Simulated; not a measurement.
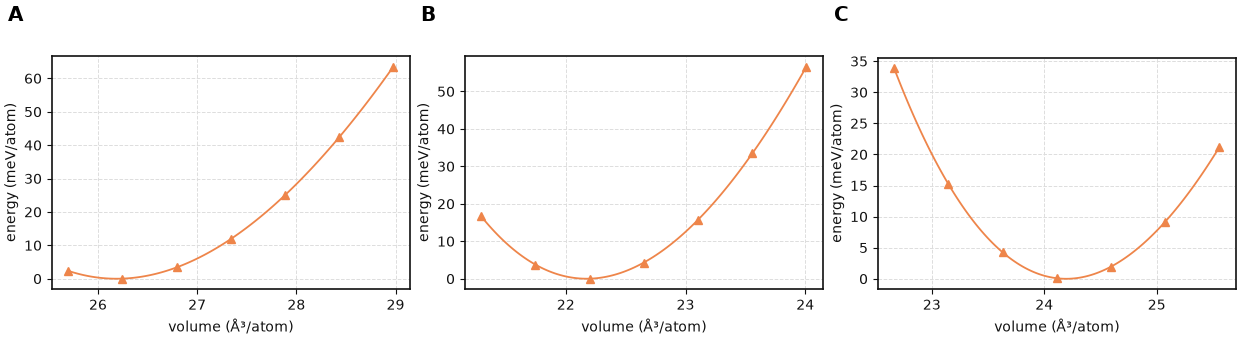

Each panel shows the energy against volume for one of these solids: LaP, Fm-3m (No. 225); Te₂Pd, P-3m1 (No. 164); TePt, R-3m (No. 166).

Calculation: all-electron LAPW DFT, no spin polarisation; energies at scaled volumes of the given cell, shape and fractions fixed, counted from the fit's minimum, third-order Birch-Murnaghan fit. Level: LDA.

> Match the panels to the solids.

A is LaP (energy from 0.03 meV/atom to 63.54 meV/atom, V0 26.19 Å³/atom, B0 80.7 GPa); B is TePt (energy from 0.00 meV/atom to 56.65 meV/atom, V0 22.17 Å³/atom, B0 140 GPa); C is Te₂Pd (energy from 0.08 meV/atom to 33.88 meV/atom, V0 24.2 Å³/atom, B0 98.6 GPa).

For Te₂Pd, limits of the calculation: the atomic fractions, and in a volume scan the shape, are frozen while scaling, which makes layered, chain and framework solids too stiff.

For TePt, limits of the calculation: spin-orbit coupling left out, heavy elements; the atomic fractions, and in a volume scan the shape, are frozen while scaling, which makes layered, chain and framework solids too stiff.

Timing: 3 timed runs behind this (LDA equation of state; inputs of 2 to 4 atoms) took 18 s to 7.3 min of wall time each, on 2 threads of AMD EPYC 7R43 (Zen 3) or Arm Neoverse V1. The hosts were shared, and the program was a development build.
